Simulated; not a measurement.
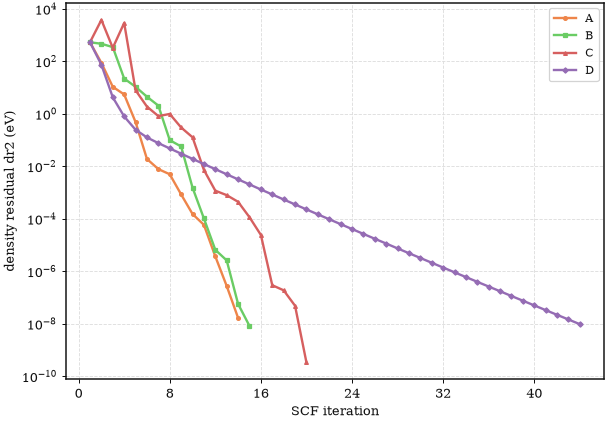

Convergence of one system under several settings.
MnF2 (P4_2/mnm, 6 atoms in the cell); DFT, PBE, PAW, plane waves, scalar-relativistic; cutoff 420 eV, 5×5×6 k-mesh, Fermi–Dirac smearing of 0.1 eV, collinear spins.
Iteration limit: 60.

A: Broyden, beta 0.4, magnetisation mixing 0.4
B: Broyden, beta 0.3, history 8, no preconditioner
C: Anderson, beta 1.0, history 8, no preconditioner
D: linear mixing, beta 0.2, no preconditioner

Question: Which runs converged, and in how many iterations?

Answer: Run A converged in 14 iterations. Run B converged in 15 iterations. Run C converged in 20 iterations. Run D converged in 44 iterations.

The converged runs agree in energy within 1 meV per atom.

Timing: 4 timed runs behind this (inputs of 6 atoms) needed 6.5 to 14 s of wall time each, on 2 threads of Arm Neoverse V2. The hosts were shared, and the program was a development build.
